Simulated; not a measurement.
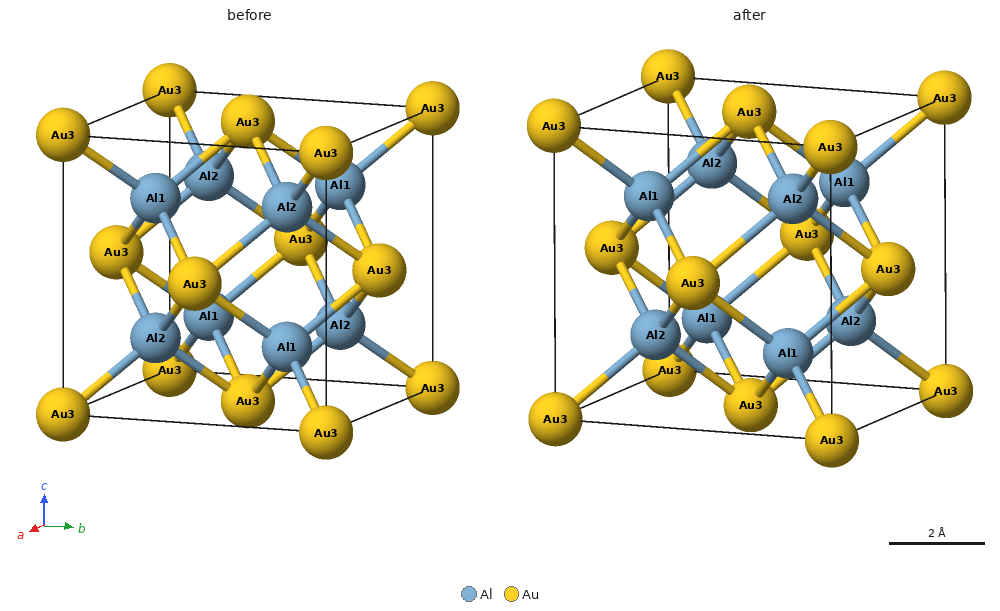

Left: a symmetric starting cell of Al2Au. Right: the same structure after one change, at the same scale. Style: ball-and-stick. Shown: the conventional cell (4 times the calculation's cell), slightly off an axis. Lengths and directions refer to the drawn axes.

Computed with DFT PBE, scalar-relativistic, plane waves, PAW. Set-up: plane-wave cutoff 420 eV; k-point mesh 12 × 12 × 12; occupations gaussian; smearing width 0.1 eV; no spin polarisation.

### What was changed?

The cell is strained by +2.7 % along [1 1 1] and +5.7 % across it (volume +14.8 %) and the Al atoms are displaced by 0.19 Å relative to the cell: Al1 0.19 Å along [−1 −1 −1]. No relaxation follows. The starting cell wasn't computed here and needn't be at equilibrium, so the pressure needn't be due to the change alone.

### How do the computed properties respond?

Some distances before and after: Al–Au 2.598 → 2.480 to 2.805 Å. The space group (tolerance 0.01 Å) goes from Fm-3m (No. 225) to R-3m (No. 166). The pressure is −5.8 GPa (not all of it need come from the change, since the unchanged cell can be under pressure at this level too). The principal stresses (compression positive) are 2.5 GPa along [1 1 1] and −9.9 GPa across it. The largest forces, 1.3 eV/Å, act on Al1 and Al2; on Al1 it points along [1 1 1]. The forces point straight back along the displacements (cosine −1.00).

Time and hardware: the PBE single point behind this (3 atoms in its input) took 6.9 s on one thread (processor not recorded). The command was `dft run input.yaml --threads 1 --pin off --max-ram 1331MiB --backend cpu --events-out ev --progress --plain --runs-dir out`. The program was a development build.
